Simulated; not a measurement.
**Run report: Al$_{16}$BiN$_{14}$, nudged elastic band (part 3 of 3)**

Al$_{16}$BiN$_{14}$ (defect cell, 31 atoms in the cell); DFT PBE, scalar-relativistic, plane waves, PAW, no spin polarisation; cutoff 420 eV, 2×2×2 k-mesh, Gaussian smearing of 0.02 eV. The structure derives from a Materials Project entry. It belongs to a series of runs on one base structure; here: climbing-image band for the jump of Bi by 2.73 A.

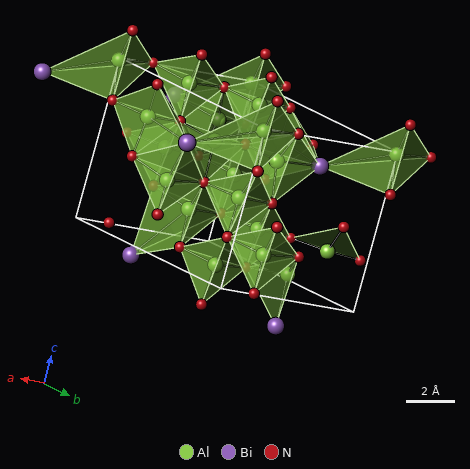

The input geometry (polyhedral view of the cell of the calculation, seen at an oblique angle; polyhedra are completed across the faces of the cell).

## The last band as extended XYZ (Å, eV, eV/Å)
```
31
Lattice="-4.4032 -4.4032 4.4032 4.4032 -4.4032 -4.4032 4.4032 4.4032 4.4032" Properties=species:S:1:pos:R:3:forces:R:3 image=0 energy=-26401.34919
Al    2.5076    1.9334    4.1171    0.0161  -0.0117  -0.0148
Al   -0.0775   -0.0332   -0.0483    0.0057   0.0085   0.0007
Al    4.1662   -2.4386    2.4642   -0.0051  -0.0051   0.0058
Al    2.5830   -4.0218   -1.8014   -0.0005  -0.0005   0.0067
Al    4.4178   -2.1869   -2.0714   -0.0006  -0.0006  -0.0081
Al   -2.2684   -2.1709    4.4085   -0.0001  -0.0009  -0.0013
Al    0.0759   -0.0159    4.4718    0.0029  -0.0005   0.0077
Al    4.4823    2.1277    2.1274   -0.0054   0.0006   0.0020
Al    2.1684   -2.2791    4.3549    0.0085   0.0057   0.0007
Al    0.0307   -4.4699    0.0053   -0.0009  -0.0001  -0.0013
Al    2.1857   -2.1257    0.0686   -0.0005   0.0029   0.0077
Al    4.1350    0.3060   -0.2861   -0.0117   0.0161  -0.0148
Al    2.1538   -4.4510    2.1996    0.0034   0.0034  -0.0009
Al   -2.2365   -4.4136    2.1467    0.0014   0.0025  -0.0028
Al   -0.0738   -2.1225    2.1274    0.0006  -0.0054   0.0020
Al    2.1912   -0.0349    2.1467    0.0025   0.0014  -0.0028
Bi    5.6406   -0.9641    1.1152   -0.0029  -0.0029   0.0088
N     3.2247   -1.0866    3.3532    0.0016   0.0021  -0.0012
N     1.0803   -3.2223   -0.9641    0.0002  -0.0020  -0.0053
N     3.2103   -1.0603   -1.1308    0.0089   0.0045   0.0043
N     1.0442   -5.5606    1.1299   -0.0011  -0.0011   0.0023
N     3.2496   -3.3552    1.0995   -0.0024  -0.0024   0.0003
N     3.3955    3.2548    3.1397   -0.0035  -0.0113   0.0034
N     1.1630   -1.1717    5.4907    0.0034  -0.0103  -0.0014
N    -1.0402   -3.3938    1.0920   -0.0122   0.0088   0.0012
N     1.0298   -1.0386    1.0875   -0.0103   0.0034  -0.0014
N     3.2110    1.1614    1.0920    0.0088  -0.0122   0.0012
N     1.0532   -3.2093    3.1397   -0.0113  -0.0035   0.0034
N    -3.2882   -3.3801    3.3532    0.0021   0.0016  -0.0012
N    -1.0207   -1.1213    3.4390   -0.0020   0.0002  -0.0053
N     1.1413    1.0087    3.2724    0.0045   0.0089   0.0043
31
Lattice="-4.4032 -4.4032 4.4032 4.4032 -4.4032 -4.4032 4.4032 4.4032 4.4032" Properties=species:S:1:pos:R:3:forces:R:3 image=1 energy=-26400.87227
Al    2.4751    2.0236    4.1154    0.0832  -0.0818  -0.0313
Al   -0.1399    0.0381   -0.0847    0.0208  -0.0202   0.0132
Al    4.2594   -2.3453    2.3064   -0.0385  -0.0385   0.0533
Al    2.4973   -4.1074   -1.2347    0.2218   0.2218  -0.6041
Al    4.3531   -2.2516   -2.1785    0.0073   0.0073   0.1288
Al   -2.2658   -2.2631    4.4183   -0.0436   0.1177   0.0298
Al    0.2121   -0.0538    4.4861   -0.0553   0.0205   0.0539
Al    4.4944    2.1079    2.1066    0.0051   0.0007   0.0142
Al    2.2397   -2.3415    4.3185   -0.0202   0.0208   0.0132
Al   -0.0615   -4.4674    0.0151    0.1177  -0.0435   0.0298
Al    2.1478   -1.9894    0.0829    0.0205  -0.0553   0.0539
Al    4.2252    0.2735   -0.2878   -0.0818   0.0832  -0.0313
Al    2.1718   -4.4329    2.1109   -0.0372  -0.0372  -0.0387
Al   -2.2093   -4.4314    2.1592   -0.0051   0.0141   0.0151
Al   -0.0936   -2.1104    2.1066    0.0007   0.0051   0.0142
Al    2.1734   -0.0077    2.1592    0.0141  -0.0051   0.0151
Bi    5.9018   -0.7030    1.2030   -0.1903  -0.1903  -0.1519
N     3.2318   -1.0978    3.2737    0.0189   0.0019   0.0409
N     0.9866   -3.1382   -0.8345    0.0477  -0.0387  -0.0274
N     3.2674   -1.0610   -1.1287   -0.0435   0.0269   0.0442
N     1.0479   -5.5569    1.0619   -0.1083  -0.1083   0.1596
N     3.2759   -3.3289    0.9763    0.0065   0.0065   0.0783
N     3.3854    3.2746    3.0596    0.0235   0.0207   0.0090
N     1.2507   -1.2264    5.4960   -0.0110   0.0006   0.0129
N    -1.1135   -3.3681    1.0823    0.0607  -0.0252   0.0128
N     0.9752   -0.9509    1.0928    0.0006  -0.0110   0.0129
N     3.2367    1.0881    1.0823   -0.0252   0.0607   0.0128
N     1.0730   -3.2193    3.0596    0.0207   0.0235   0.0090
N    -3.2994   -3.3730    3.2737    0.0019   0.0189   0.0409
N    -0.9367   -1.2150    3.5687   -0.0387   0.0477  -0.0274
N     1.1406    1.0658    3.2745    0.0269  -0.0435   0.0442
31
Lattice="-4.4032 -4.4032 4.4032 4.4032 -4.4032 -4.4032 4.4032 4.4032 4.4032" Properties=species:S:1:pos:R:3:forces:R:3 image=2 energy=-26400.39162
Al    2.3995    2.1144    4.1461    0.0303  -0.0281  -0.0249
Al   -0.1534    0.0753   -0.1013   -0.0290   0.0255   0.0100
Al    4.3109   -2.2938    2.2554   -0.0277  -0.0277   0.0366
Al    2.2776   -4.3271   -0.6124    0.0007   0.0007  -0.0155
Al    4.3570   -2.2478   -2.3091    0.0327   0.0327   0.0038
Al   -2.2136   -2.3677    4.3902   -0.0061   0.0281  -0.0021
Al    0.2742   -0.0555    4.4275    0.0073   0.0014   0.0116
Al    4.5027    2.1145    2.0926   -0.0015  -0.0012   0.0165
Al    2.2768   -2.3550    4.3018    0.0255  -0.0290   0.0100
Al   -0.1661   -4.4152   -0.0130    0.0281  -0.0061  -0.0021
Al    2.1461   -1.9274    0.0243    0.0014   0.0073   0.0116
Al    4.3159    0.1979   -0.2571   -0.0281   0.0303  -0.0249
Al    2.2196   -4.3852    2.1503   -0.0017  -0.0017   0.0071
Al   -2.1913   -4.4335    2.1472    0.0122  -0.0036   0.0184
Al   -0.0871   -2.1020    2.0926   -0.0012  -0.0015   0.0165
Al    2.1713    0.0103    2.1472   -0.0036   0.0122   0.0184
Bi    6.1107   -0.4941    1.3587   -0.1066  -0.1066  -0.0123
N     3.2257   -1.0871    3.2306    0.0024   0.0115  -0.0005
N     0.9503   -3.0867   -0.8090    0.0194   0.0001  -0.0152
N     3.3231   -1.0760   -1.1734   -0.0020   0.0003   0.0008
N     1.1744   -5.4303    0.8963    0.0091   0.0091  -0.0210
N     3.2804   -3.3244    0.9009    0.0047   0.0047  -0.0008
N     3.3764    3.2673    3.0475    0.0202  -0.0029  -0.0105
N     1.2730   -1.2159    5.4805    0.0072  -0.0148  -0.0081
N    -1.1652   -3.3274    1.0733    0.0189  -0.0068   0.0049
N     0.9857   -0.9286    1.0773   -0.0148   0.0072  -0.0081
N     3.2774    1.0364    1.0733   -0.0068   0.0189   0.0049
N     1.0658   -3.2284    3.0475   -0.0029   0.0202  -0.0105
N    -3.2886   -3.3791    3.2306    0.0115   0.0024  -0.0005
N    -0.8851   -1.2513    3.5941    0.0001   0.0194  -0.0152
N     1.1256    1.1215    3.2298    0.0003  -0.0020   0.0008
31
Lattice="-4.4032 -4.4032 4.4032 4.4032 -4.4032 -4.4032 4.4032 4.4032 4.4032" Properties=species:S:1:pos:R:3:forces:R:3 image=3 energy=-26399.82369
Al    2.2374    2.2394    4.2129   -0.0019  -0.0022   0.0018
Al   -0.0377   -0.0359   -0.1903    0.0015   0.0012   0.0019
Al    4.4550   -2.1498    2.1253   -0.0018  -0.0018  -0.0023
Al    2.2016   -4.4032   -0.4960   -0.0002  -0.0002   0.0018
Al    4.3513   -2.2535   -2.2778    0.0026   0.0026  -0.0016
Al   -2.1753   -2.4282    4.4165   -0.0021   0.0022   0.0027
Al    0.2266   -0.0263    4.4166   -0.0021   0.0023   0.0019
Al    4.5047    2.1001    2.0935    0.0033  -0.0039   0.0024
Al    2.1657   -2.2393    4.2128    0.0012   0.0015   0.0019
Al   -0.2266   -4.3769    0.0134    0.0022  -0.0021   0.0027
Al    2.1753   -1.9750    0.0134    0.0023  -0.0021   0.0019
Al    4.4410    0.0358   -0.1903   -0.0022  -0.0019   0.0018
Al    2.2016   -4.4032    2.1644   -0.0004  -0.0004  -0.0082
Al   -2.2016   -4.4032    2.1486    0.0007   0.0002  -0.0019
Al   -0.1015   -2.1001    2.0935   -0.0039   0.0033   0.0024
Al    2.2016    0.0000    2.1486    0.0002   0.0007  -0.0019
Bi    6.6049    0.0001    1.3624    0.0003   0.0003   0.0009
N     3.2707   -1.1036    3.2159    0.0003  -0.0011   0.0015
N     0.9144   -3.1160   -0.7787    0.0011  -0.0014  -0.0061
N     3.3052   -1.0691   -1.1873    0.0011   0.0001   0.0019
N     1.1461   -5.4587    0.9074   -0.0035  -0.0035  -0.0020
N     3.2570   -3.3478    0.9073    0.0038   0.0038  -0.0011
N     3.3637    3.2411    3.0341    0.0012  -0.0013  -0.0009
N     1.2400   -1.1555    5.4734    0.0005  -0.0010   0.0003
N    -1.2400   -3.2477    1.0703   -0.0010   0.0013   0.0007
N     1.0461   -0.9615    1.0703   -0.0010   0.0005   0.0003
N     3.3570    0.9615    1.0703    0.0013  -0.0010   0.0007
N     1.0395   -3.2410    3.0341   -0.0013   0.0012  -0.0009
N    -3.3052   -3.3340    3.2159   -0.0011   0.0003   0.0015
N    -0.9144   -1.2871    3.6244   -0.0014   0.0011  -0.0061
N     1.1324    1.1036    3.2159    0.0001   0.0011   0.0019
31
Lattice="-4.4032 -4.4032 4.4032 4.4032 -4.4032 -4.4032 4.4032 4.4032 4.4032" Properties=species:S:1:pos:R:3:forces:R:3 image=4 energy=-26400.39122
Al    2.1262    2.3549    4.3024   -0.0260   0.0317   0.0057
Al    0.0871   -0.1967   -0.2571    0.0310  -0.0285  -0.0299
Al    4.4490   -2.1557    2.0913   -0.0373  -0.0373   0.0105
Al    2.1258   -4.4790   -0.6098    0.0080   0.0080  -0.0139
Al    4.4950   -2.1098   -2.1485    0.0288   0.0288   0.0411
Al   -2.1463   -2.4760    4.4277   -0.0016  -0.0093   0.0111
Al    0.1665    0.0118    4.3900   -0.0319   0.0057  -0.0064
Al    4.4903    2.1022    2.0927    0.0016   0.0015   0.0200
Al    2.0048   -2.1145    4.1461   -0.0285   0.0310  -0.0299
Al   -0.2744   -4.3479    0.0246   -0.0093  -0.0016   0.0111
Al    2.2134   -2.0351   -0.0132    0.0057  -0.0319  -0.0064
Al    4.5565   -0.0754   -0.1008    0.0317  -0.0260   0.0057
Al    2.1831   -4.4216    2.1509    0.0022   0.0022   0.0096
Al   -2.2119   -4.3726    2.1471   -0.0142   0.0039   0.0238
Al   -0.0994   -2.1145    2.0927    0.0015   0.0016   0.0200
Al    2.2321   -0.0104    2.1471    0.0039  -0.0142   0.0238
Bi    7.0979    0.4931    1.3589    0.1067   0.1067  -0.0022
N     3.2791   -1.1216    3.2292   -0.0080   0.0012   0.0012
N     0.8849   -3.1527   -0.8089    0.0050  -0.0163  -0.0173
N     3.2889   -1.0240   -1.1728   -0.0152  -0.0038   0.0002
N     1.1226   -5.4822    0.9007   -0.0013  -0.0013   0.0002
N     3.2283   -3.3764    0.8965   -0.0139  -0.0139  -0.0309
N     3.3375    3.2288    3.0479    0.0078  -0.0250  -0.0132
N     1.1655   -1.0759    5.4761   -0.0189   0.0058   0.0070
N    -1.2729   -3.1873    1.0775   -0.0065   0.0164  -0.0092
N     1.1257   -1.0361    1.0730    0.0058  -0.0189   0.0070
N     3.4174    0.9287    1.0775    0.0164  -0.0065  -0.0092
N     1.0272   -3.2672    3.0479   -0.0250   0.0078  -0.0132
N    -3.3232   -3.3256    3.2292    0.0012  -0.0080   0.0012
N    -0.9512   -1.3167    3.5942   -0.0163   0.0050  -0.0173
N     1.1776    1.0874    3.2304   -0.0038  -0.0152   0.0002
31
Lattice="-4.4032 -4.4032 4.4032 4.4032 -4.4032 -4.4032 4.4032 4.4032 4.4032" Properties=species:S:1:pos:R:3:forces:R:3 image=5 energy=-26400.86714
Al    2.1631    2.3419    4.3185    0.0201  -0.0215   0.0129
Al    0.1773   -0.2729   -0.2876    0.0839  -0.0823  -0.0308
Al    4.4536   -2.1511    2.2234   -0.0076  -0.0076   0.1302
Al    1.9066   -4.6982   -1.2304   -0.2207  -0.2207  -0.6032
Al    4.5466   -2.0581   -2.0976    0.0385   0.0386   0.0530
Al   -2.1475   -2.4146    4.4858   -0.0208   0.0552   0.0541
Al    0.0622    0.0641    4.4180   -0.1197   0.0445   0.0300
Al    4.4967    2.1107    2.1066   -0.0002  -0.0063   0.0133
Al    1.9287   -2.0243    4.1156   -0.0823   0.0839  -0.0307
Al   -0.2131   -4.3490    0.0827    0.0552  -0.0208   0.0541
Al    2.2657   -2.1394    0.0149    0.0445  -0.1197   0.0300
Al    4.5435   -0.0385   -0.0846   -0.0215   0.0200   0.0129
Al    2.2313   -4.3735    2.1108    0.0380   0.0380  -0.0422
Al   -2.1941   -4.3748    2.1591    0.0052  -0.0144   0.0157
Al   -0.0909   -2.1080    2.1066   -0.0063  -0.0002   0.0133
Al    2.2299    0.0075    2.1591   -0.0143   0.0052   0.0158
Bi    7.3062    0.7015    1.2042    0.1895   0.1895  -0.1493
N     3.2629   -1.0662    3.2741   -0.0289   0.0430   0.0456
N     0.9360   -3.1876   -0.8340    0.0401  -0.0462  -0.0280
N     3.2995   -1.0300   -1.1299   -0.0014  -0.0191   0.0408
N     1.1274   -5.4773    0.9752   -0.0063  -0.0063   0.0786
N     3.3551   -3.2497    1.0611    0.1083   0.1083   0.1592
N     3.3301    3.2197    3.0595   -0.0209  -0.0254   0.0069
N     1.1139   -1.0352    5.4852   -0.0601   0.0240   0.0138
N    -1.2510   -3.1766    1.0929    0.0107   0.0004   0.0124
N     1.1664   -1.0876    1.0821    0.0240  -0.0601   0.0138
N     3.4282    0.9506    1.0929    0.0004   0.0107   0.0124
N     1.0181   -3.2747    3.0595   -0.0254  -0.0209   0.0069
N    -3.2678   -3.3419    3.2741    0.0430  -0.0289   0.0456
N    -0.9860   -1.2656    3.5692   -0.0462   0.0401  -0.0280
N     1.1716    1.0979    3.2733   -0.0191  -0.0014   0.0408
31
Lattice="-4.4032 -4.4032 4.4032 4.4032 -4.4032 -4.4032 4.4032 4.4032 4.4032" Properties=species:S:1:pos:R:3:forces:R:3 image=6 energy=-26401.34908
Al    2.2331    2.2786    4.3532    0.0097   0.0148   0.0110
Al    0.2680   -0.3071   -0.2871    0.0000  -0.0036   0.0021
Al    4.3909   -2.2138    2.3321   -0.0092  -0.0092  -0.0133
Al    1.8223   -4.7824   -1.7960    0.0009   0.0009  -0.0148
Al    4.6392   -1.9656   -1.9409    0.0100   0.0100   0.0116
Al   -2.1856   -2.2789    4.4724    0.0074   0.0003   0.0116
Al   -0.0297    0.0673    4.4096   -0.0029   0.0024  -0.0104
Al    4.4775    2.1219    2.1273   -0.0078   0.0011   0.0038
Al    1.8945   -1.9336    4.1161   -0.0036   0.0000   0.0021
Al   -0.0773   -4.3872    0.0692    0.0003   0.0074   0.0116
Al    2.2689   -2.2313    0.0064    0.0024  -0.0029  -0.0104
Al    4.4801    0.0316   -0.0500    0.0148   0.0097   0.0110
Al    2.2500   -4.3547    2.1986   -0.0047  -0.0047   0.0056
Al   -2.1678   -4.3921    2.1463    0.0043  -0.0101  -0.0027
Al   -0.0796   -2.1273    2.1273    0.0011  -0.0078   0.0038
Al    2.2126    0.0338    2.1463   -0.0101   0.0043  -0.0027
Bi    7.5681    0.9634    1.1146   -0.0110  -0.0110  -0.0004
N     3.2614   -1.0092    3.2729    0.0006  -0.0026   0.0047
N     1.0202   -3.2806   -0.9620    0.0043  -0.0024  -0.0052
N     3.2882   -1.0227   -1.0516   -0.0155  -0.0149   0.0018
N     1.1538   -5.4510    1.0995    0.0016   0.0016  -0.0099
N     3.3604   -3.2443    1.1307    0.0008   0.0008  -0.0059
N     3.3498    3.2096    3.1390    0.0058  -0.0118  -0.0061
N     1.0401   -1.0105    5.4950    0.0187   0.0087   0.0069
N    -1.1650   -3.2300    1.0875    0.0085  -0.0034  -0.0038
N     1.1911   -1.1615    1.0918    0.0087   0.0187   0.0069
N     3.3748    1.0366    1.0875   -0.0034   0.0085  -0.0038
N     1.0080   -3.2550    3.1390   -0.0118   0.0058  -0.0061
N    -3.2108   -3.3434    3.2729   -0.0026   0.0006   0.0047
N    -1.0790   -1.1814    3.4412   -0.0024   0.0043  -0.0052
N     1.1788    1.0866    3.3516   -0.0149  -0.0155   0.0018
```

## Results in brief

```tsv
quantity	value
outcome	converged
highest image above the start	1.526 eV
highest image above the end	1.525 eV
electrons treated	133
hardware	4 threads of Arm Neoverse V2, 24 GiB of memory available, shared host
wall time	5.7 min (CPU time 15 min)
peak memory	1.8 GiB
```

Spin–orbit coupling is left out, which matters for Bi. The cell holds an odd number of electrons but the run has no spin polarisation. The k-point mesh may be coarse for a cell of this size, so the results may not be converged. The order of the saddle point was not checked.
